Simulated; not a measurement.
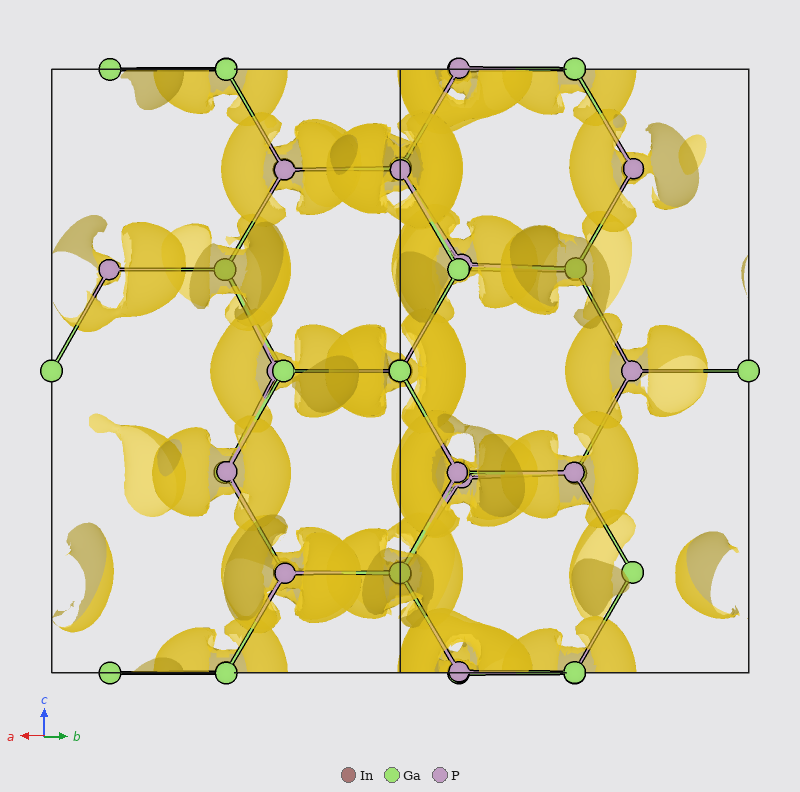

*In on a gallium site in GaP (48-site supercell, charge +1 at the neutral defect's positions). Change of density from the neutral defect, for each electron removed, positive where density is lost: yellow surfaces at +0.002, none at −0.002 1/Å³, in the supercell (defect at the centre) seen along [110] (the regions close to the nuclei are left out). Cores are masked to 0.9 Å (In), 0.8 Å (Ga) and 0.8 Å (P).*

Host space group P6_3mc; k mesh 2×2×2, Gaussian smearing of 0.05 eV; spin-polarised; the charge is compensated by a uniform background, with no correction for the cell's size. The host cell comes from a database of computed structures, not from a measurement. Periodic copies of the defect are only 9.2 Å apart, so its states may overlap. The defect started at one place with small seeded moments; other sites and spin states weren't tried.

The calculation used an electronic-structure code, DFT PBE, scalar-relativistic, plane waves, PAW.

In a PAW calculation such maps are meaningful between the atoms, not at the nuclei.

Does the defect hold the charge?

The map is the change of the whole density, so it holds the host's screening as well as the carrier: under 10 % of it stands above the even share that like atoms far from the site hold, and about 15 % lies on the five atoms within 2.6 Å of the site, out of 48.
- Shares are sums over atomic cells sized by the Bader volumes.
- Neither charge state keeps a moment in this calculation; in the one with an odd electron count both spins share partly filled bands, which isn't shown to be the ground state.
- The charged cell has no gap at its Fermi level and the moment changes by less than the charge: the charge is exchanged largely with partly filled bands or levels, so in this small cell it isn't a clean charge state of the defect, whatever the isolated defect does.

Run times: 2.7 min (charged defect), 11 s (perfect supercell) and 2.7 min (neutral defect), on 8 threads of Arm Neoverse V2, on a shared host.
